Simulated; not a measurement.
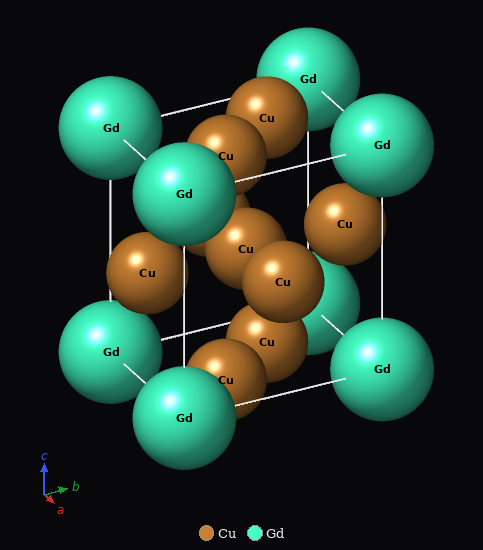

Crystal structure, spheres-only style, seen slightly off an axis. The frame is the conventional unit cell; atoms at its boundary are shown with their periodic copies. Cell: a = 5.07 Å, b = 5.07 Å, c = 4.17 Å, α = 90.00°, β = 90.00°, γ = 120.00°.

About the cell: it is a structure as deposited in the Crystallography Open Database, scaled to 103.9 % of the listed volume, and it is unrelaxed. It was the input of a calculation with the program.

In words:

Chemical formula GdCu5. The space group is P6/mmm (No. 191); the lattice is primitive hexagonal. In terms of structure types, this is CaCu₅ type. There are 6 atoms in the cell: 1 Gd, 5 Cu. Gd is linked to 18 Cu at about 2.9 to 3.3 Å.

Method used: DFT, PAW plane waves, PBE. It ran with a kinetic-energy cutoff of 420 eV, k-points about 0.38 Å⁻¹ apart, Fermi-Dirac smearing of 0.1 eV, collinear spins.

Which atoms carry magnetic moments in this run, and how do they order?

The state reached is ferromagnetic. Sizes: Gd 6.9 μB; net moment 14.4 μB in the run's cell of 12 atoms.

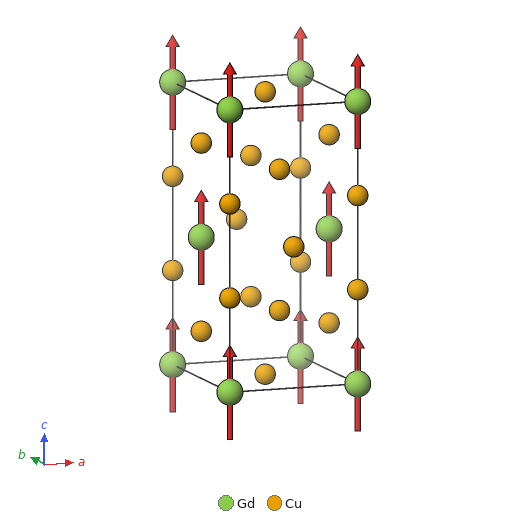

Site moments above 0.25 μB as arrows, small induced ones on non-metal atoms left out (red along the largest or up, blue against, purple across). The run's cell of 12 atoms is drawn in a reduced setting, so axes and origin can differ from the first picture.

What does the calculation say: metal or gapped?

No gap: in this calculation bands cross the Fermi level.

Give the Bader charge of each element.

Gd +1.50 e; Cu -0.34 to -0.27 e.

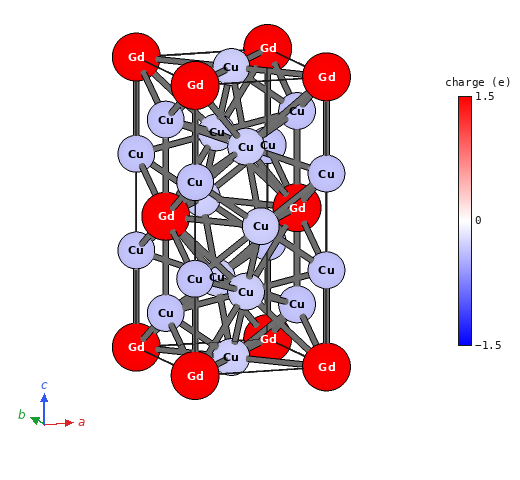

The atoms coloured by those charges. The run's cell of 12 atoms is drawn in a reduced setting, so axes and origin can differ from the first picture.

Is the structure in equilibrium?

No. The largest force is 0.03 eV/Å, on Cu. The pressure is -1.7 GPa, so the cell would contract. The stress isn't hydrostatic: its largest component is 2.6 GPa in size.

Cost: the run behind this (12 atoms in its input) took 2.5 min of wall time on 2 threads (processor not recorded). The program was a development build.
